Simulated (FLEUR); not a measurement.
## A series of single points on In2Au

System: In2Au (3 atoms in the cell).
Method: Kohn-Sham DFT of a periodic cell, LDA, all-electron, no spin polarisation (FLEUR MaX-R8.1 (later development tree)).

The 5 runs differ only in the geometry, by an even scaling of the cell at fixed fractional positions. The structure derives from an entry of the Crystallography Open Database.

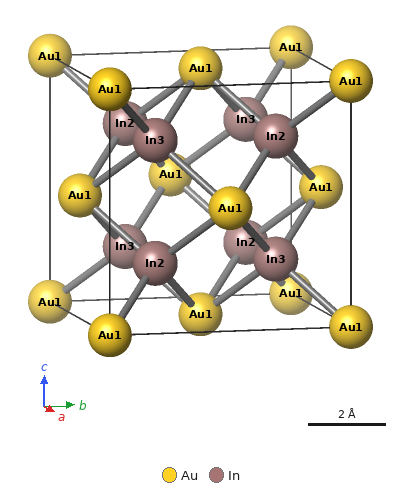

Figure 1. The structure of run 3 (ball-and-stick view of the cell 4 times as large as that of the calculation, set on its symmetry axes, seen slightly off an axis; atoms are numbered from 1 in the order of the input). An atom can appear more than once, as a periodic image.

## Input of run 3
```
<?xml version="1.0" encoding="UTF-8" standalone="no"?>
<fleurInput fleurInputVersion="0.39">
   <comment>
      In2Au                                                                                               
   </comment>
   <calculationSetup>
      <cutoffs Kmax="4.22" Gmax="13.1" GmaxXC="13.1" numbands="0"/>
      <scfLoop itmax="60" minDistance="0.00001" maxIterBroyd="15" imix="Anderson" alpha="0.05" precondParam="0.0" spinf="2.0" sdNocoIR="T"/>
      <coreElectrons ctail="T" frcor="F" kcrel="0" coretail_lmax="0"/>
      <xcFunctional name="vwn" relativisticCorrections="F"/>
      <magnetism jspins="1"/>
      <soc l_soc="F" theta="0.0" phi="0.0" spav="F"/>
      <expertModes spex="0" secvar="F"/>
      <geometryOptimization l_f="F" forcealpha="1.0" forcemix="BFGS" epsdisp="0.00001" epsforce="0.00001"/>
      <ldaU l_linMix="F" mixParam="0.05" spinf="1.0"/>
   </calculationSetup>
   <cell>
      <bzIntegration valenceElectrons="61.0" mode="hist" fermiSmearingEnergy="0.00183747">
         <kPointListSelection listName="default-1"/>
         <!-- k-points included here -->
         <xi:include xmlns:xi="http://www.w3.org/2001/XInclude" href="kpts.xml"> </xi:include>
      </bzIntegration>
      <!-- symmetry operations included here -->
      <xi:include xmlns:xi="http://www.w3.org/2001/XInclude" href="sym.xml"> </xi:include>
      <bulkLattice scale="1.0000000000">
         <bravaisMatrix>
            <row-1>    0.0000000000000000     6.1434996310745991     6.1434996310745991</row-1>
            <row-2>    6.1434996310745991     0.0000000000000000     6.1434996310745991</row-2>
            <row-3>    6.1434996310745991     6.1434996310745991     0.0000000000000000</row-3>
         </bravaisMatrix>
      </bulkLattice>
   </cell>
   <atomSpecies>
      <species name="Gold (Au)" element="Au" atomicNumber="79">
         <mtSphere radius="2.32" gridPoints="791" logIncrement="0.017"/>
         <atomicCutoffs lmax="10" lnonsphr="10"/>
         <electronConfig flipSpins="F">
            <coreConfig>(1s1/2) (2s1/2) (2p1/2) (2p3/2) (3s1/2) (3p1/2) (3p3/2) (4s1/2) (3d3/2) (3d5/2) (4p1/2) (4p3/2) (4d3/2) (4d5/2) (4f5/2) (4f7/2)</coreConfig>
            <valenceConfig>(5s1/2) (5p1/2) (5p3/2) (6s1/2) (5d3/2) (5d5/2)</valenceConfig>
            <stateOccupation state="(6s1/2)" spinUp="0.500000" spinDown="0.500000"/>
         </electronConfig>
         <energyParameters s="6" p="6" d="5" f="5"/>
         <lo type="SCLO" l="0" n="5" eDeriv="0"/>
         <lo type="SCLO" l="1" n="5" eDeriv="0"/>
         <lo type="SCLO" l="1" n="5" eDeriv="1"/>
         <lo type="SCLO" l="2" n="5" eDeriv="2"/>
         <lo type="SCLO" l="3" n="5" eDeriv="2"/>
      </species>
      <species name="Indium (In)" element="In" atomicNumber="49">
         <mtSphere radius="2.46" gridPoints="837" logIncrement="0.015"/>
         <atomicCutoffs lmax="10" lnonsphr="10"/>
         <electronConfig flipSpins="F">
            <coreConfig>(1s1/2) (2s1/2) (2p1/2) (2p3/2) (3s1/2) (3p1/2) (3p3/2) (3d3/2) (3d5/2)</coreConfig>
            <valenceConfig>(4s1/2) (4p1/2) (4p3/2) (5s1/2) (4d3/2) (4d5/2) (5p1/2) (5p3/2)</valenceConfig>
            <stateOccupation state="(5p1/2)" spinUp="0.166667" spinDown="0.166667"/>
            <stateOccupation state="(5p3/2)" spinUp="0.333333" spinDown="0.333333"/>
         </electronConfig>
         <energyParameters s="5" p="5" d="4" f="4"/>
         <lo type="SCLO" l="0" n="4" eDeriv="0"/>
         <lo type="SCLO" l="1" n="4" eDeriv="0"/>
         <lo type="SCLO" l="1" n="4" eDeriv="1"/>
         <lo type="SCLO" l="2" n="4" eDeriv="2"/>
         <lo type="SCLO" l="3" n="4" eDeriv="2"/>
      </species>
   </atomSpecies>
   <atomGroups>
      <atomGroup species="Gold (Au)">
         <relPos label="                   1">.0000000000 .0000000000 .0000000000</relPos>
         <force calculate="T" relaxXYZ="TTT"/>
      </atomGroup>
      <atomGroup species="Indium (In)">
         <relPos label="                   2">-1.000/4.000 -1.000/4.000 -1.000/4.000</relPos>
         <relPos label="                   3">1.000/4.000 1.000/4.000 1.000/4.000</relPos>
         <force calculate="T" relaxXYZ="TTT"/>
      </atomGroup>
   </atomGroups>
   <output dos="F" band="F" slice="F">
      <checks vchk="F" cdinf="F"/>
      <bandDOS minEnergy="-.5*Htr" maxEnergy="0.5*Htr" sigma="0.015" storeEVData="T"/>
      <vacuumDOS vacdos="F" integ="F" star="F" nstars="0" locx1="0.0" locy1="0.0" locx2="0.0" locy2="0.0" nstm="0" tworkf="0.0"/>
      <unfoldingBand unfoldBand="F" supercellX="1" supercellY="1" supercellZ="1"/>
      <plotting iplot="0" polar="F">
         <plot TwoD="T" vec1="  1.0  0.0  0.0" vec2="  0.0  1.0  0.0" vec3="  0.0  0.0  1.0" zero="  0.0  0.0  0.0" file="plot"/>
      </plotting>
      <chargeDensitySlicing numkpt="0" minEigenval="0.0" maxEigenval="0.0" nnne="0" pallst="F"/>
      <specialOutput eonly="F"/>
      <moessbauerParams electricFieldGradient="T" isomerShift="T" coreHyperfine="T" valenceHyperfine="T"/>
      <magneticCircularDichroism mcd="F" energyLo="-10.0" energyUp="0.0"/>
   </output>
  <!-- We include the file relax.xml here to enable relaxations (see documentation) -->
  <xi:include xmlns:xi="http://www.w3.org/2001/XInclude" href="relax.xml"> <xi:fallback/> </xi:include>
</fleurInput>
```

Command:
```bash
inpgen -f crystal.txt -profile fastHighL; fleur_MPI
```

Lattice vectors (Å) and fractional positions of run 3:
```
   0.000000    3.251000    3.251000
   3.251000    0.000000    3.251000
   3.251000    3.251000    0.000000
Au  0.000000  0.000000  0.000000
In  0.750000  0.750000  0.750000
In  0.250000  0.250000  0.250000
```

Run 2 has the same physical settings and fractional positions; its lattice vectors (Å) are:
```
   0.000000    3.207062    3.207062
   3.207062    0.000000    3.207062
   3.207062    3.207062    0.000000
```

## Results, with one run withheld

| run | volume per atom (Å³) | free energy per atom, from the lowest run given (meV) |
| --- | --- | --- |
| 1 | 21.532 | 12.43 |
| 2 | 21.990 | ? |
| 3 | 22.907 | 0.00 |
| 4 | 23.823 | 11.43 |
| 5 | 24.281 | 22.02 |

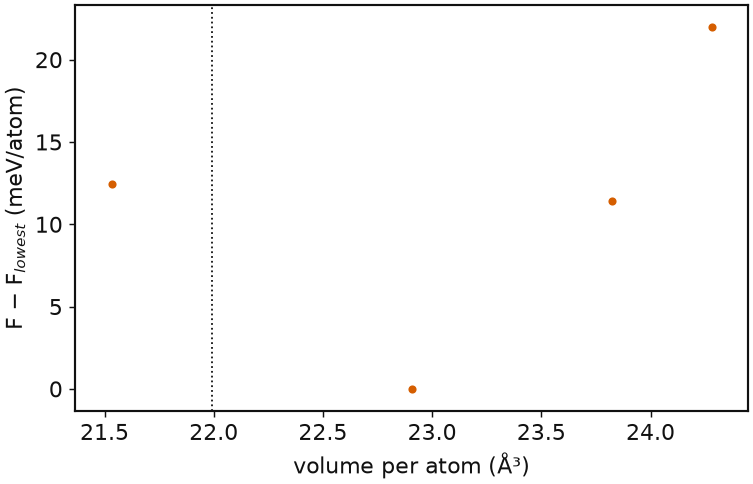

Figure 2. Free energy per atom of the runs given; the dotted line marks run 2.

Estimate the energy of run 2 from the others.

A quadratic polynomial in V^(−2/3) (the Birch–Murnaghan form), fitted to the 4 runs given, misses them by at most 0.02 meV per atom. With x = V^(−2/3) − 0.12331 Å⁻², it reads F = 1.1915 − 2268 x + 7.083e+05 x² (meV per atom). At run 2 it gives 3.78 meV per atom, and the run itself gives 3.54. The fit has its minimum at 22.652 Å³ per atom, where V d²F/dV² gives 69.5 GPa: the bulk modulus at this level, since symmetry fixes the shape and the positions.

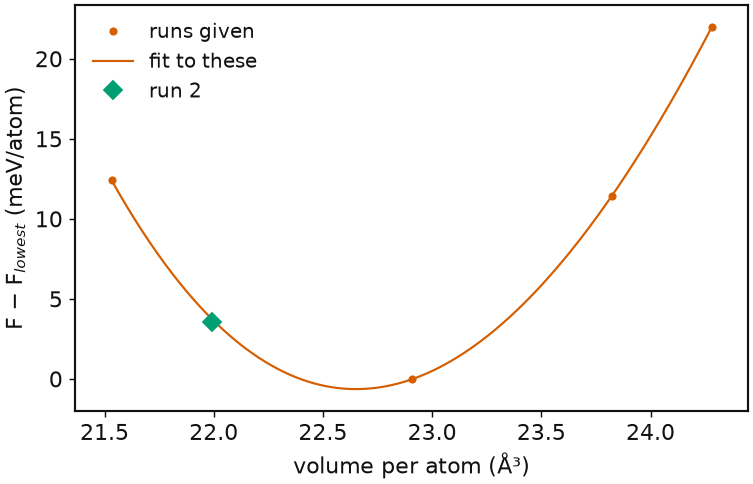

Figure 3. The fit and the withheld run.

## Output (run 2)
```
Welcome to FLEUR        (www.flapw.de)
      MaX-Release 8.1          (www.max-centre.eu)

 ========== k-point set info ==========
 Selected k-point list: default-1
 k-point list type: mesh
 7 x 7 x 7
 Number of k points: 20

 ------------Calculation Setup---------------------------
 Number of MPI-tasks      :            1
 Number of PE/node        :            1
 Number of OMP-threads    :            1
 Most efficient MPI parallelization for:
           1           2           4           5          10          20
 Additional eigenvalue parallelization possible
 Number of basis functions:          677
 Approximate size of matrices (H+S) per k-point:         0.007 GB
 --------------------------------------------------------

 Iteration:     1   Distance:      12.50099761 me/bohr^3

 Iteration:     2   Distance:      10.83023401 me/bohr^3

 Iteration:     3   Distance:       4.92974367 me/bohr^3

 Iteration:     4   Distance:       2.74018830 me/bohr^3

 Iteration:     5   Distance:       1.66396343 me/bohr^3

 Iteration:     6   Distance:       0.56664455 me/bohr^3

 Iteration:     7   Distance:       0.44791102 me/bohr^3

 Iteration:     8   Distance:       0.06328473 me/bohr^3

 Iteration:     9   Distance:       0.05270531 me/bohr^3

 Iteration:    10   Distance:       0.02192897 me/bohr^3

 Iteration:    11   Distance:       0.00234892 me/bohr^3

 Iteration:    12   Distance:       0.00173961 me/bohr^3

 Iteration:    13   Distance:       0.00036165 me/bohr^3

 Iteration:    14   Distance:       0.00005072 me/bohr^3

 Iteration:    15   Distance:       0.00005014 me/bohr^3

 Iteration:    16   Distance:       0.00004087 me/bohr^3

 Iteration:    17   Distance:       0.00001692 me/bohr^3

 Iteration:    18   Distance:       0.00000651 me/bohr^3

 ********************************************************************
 Run finished successfully
 Stop message:
   all done
 ********************************************************************
```

Notes: Spin–orbit coupling is left out, which matters for Au.

Time and hardware: 5 timed runs behind this (LDA equation of state; inputs of 3 atoms) took 59 to 71 s of wall time each (median 66 s), on one thread of Arm Neoverse V2. The hosts were shared with other jobs.
